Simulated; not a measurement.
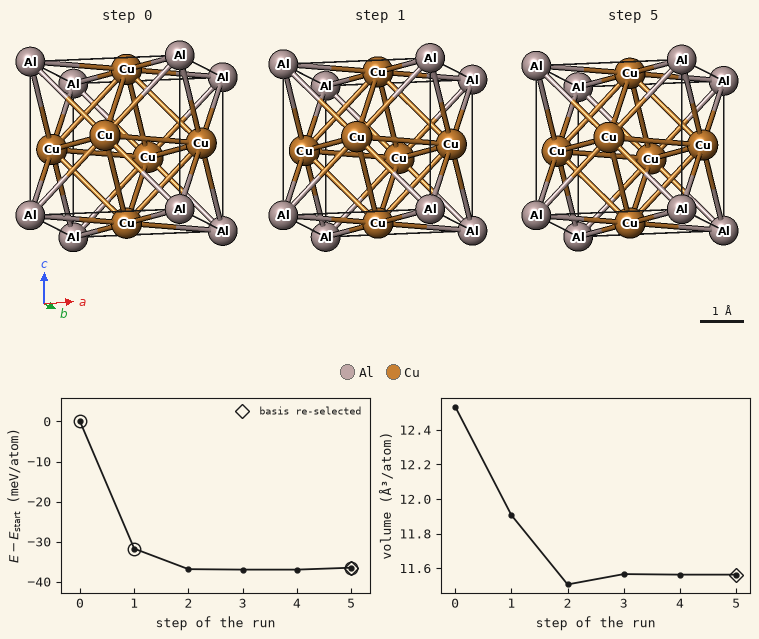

Frames of a relaxation of crystalline AlCu₃ (set up in Pm-3m), marked on the history of the run. A ball-and-stick model of the cell of the calculation, seen from a free direction.

Case: relaxed under LDA.

All numbers below come from DFT LDA, scalar-relativistic, plane waves, PAW.

The input:
```yaml
crystal:
  lattice:
    - [3.6874113031, 0.0, 0.0]
    - [0.0, 3.6874113031, 0.0]
    - [0.0, 0.0, 3.6874113031]
  atoms:
    - { symbol: Al, position: [0.0, 0.0, 0.0] }
    - { symbol: Cu, position: [0.5, 0.5, 0.0] }
    - { symbol: Cu, position: [0.5, 0.0, 0.5] }
    - { symbol: Cu, position: [0.0, 0.5, 0.5] }
basis:
  ecutwfc: 420
kpoints:
  mp_grid: { grid: [12, 12, 12] }
hamiltonian:
  xc: lda
scf:
  occupations: { method: fermi_dirac, width: 0.15 }
output:
  forces: true
  stress: true
  eigenvalues: true
relax:
  adjacent_minimum: "off"
  f_tol: 0.001
  max_steps: 60
  cell: { stress_tol: 0.01 }
```

Run as
```bash
dft run input.yaml --threads 1 --pin off --max-ram 3072MiB --backend cpu --events-out ev --progress --plain --runs-dir out
```

### What happens along the run?

After 4 accepted moves (5 points after the start) the energy has fallen by 36.5 meV per atom. All forces vanish by symmetry, so only the cell relaxes. Pressure: −11.14 GPa at the start and 0.00 GPa at the end. At 1 point the geometry stayed and the basis and grid were re-selected for the new cell (energy shift of 0.5 meV per atom at most each time). The atoms keep their places relative to the cell (all moves are under 0.005 Å). The volume changes by −7.7 %, with a = b = c 3.687 → 3.590 Å (−2.7 %). Among the contacts that change: Cu2–Cu3 2.607 → 2.538 Å, Al1–Cu2 2.607 → 2.538 Å. The space group stays Pm-3m (No. 221). Energy changes below include the shifts from bases selected anew. From step 0 to 1: volume −5.0 %, energy −31.7 meV per atom. From step 1 to 5: volume −2.9 %, energy −4.8 meV per atom.

```json
{"step": "0", "E − E(0), meV/atom": "0.00", "pressure, GPa": "-11.14", "volume, Å³/atom": "12.534", "note": ""}
{"step": "1", "E − E(0), meV/atom": "-31.74", "pressure, GPa": "-4.57", "volume, Å³/atom": "11.907", "note": ""}
{"step": "2", "E − E(0), meV/atom": "-36.85", "pressure, GPa": "0.83", "volume, Å³/atom": "11.507", "note": ""}
{"step": "3", "E − E(0), meV/atom": "-36.96", "pressure, GPa": "-0.05", "volume, Å³/atom": "11.566", "note": ""}
{"step": "4", "E − E(0), meV/atom": "-36.97", "pressure, GPa": "0.00", "volume, Å³/atom": "11.563", "note": ""}
{"step": "5", "E − E(0), meV/atom": "-36.49", "pressure, GPa": "0.00", "volume, Å³/atom": "11.563", "note": "same geometry, new basis"}
```

Run time: a run of the LDA cell relaxation behind this (4 atoms in its input) took 45 s of wall time on one thread of Intel Xeon Platinum 8488C (Sapphire Rapids), with a peak memory of 0.47 GiB. The host was shared, and the program was a development build.
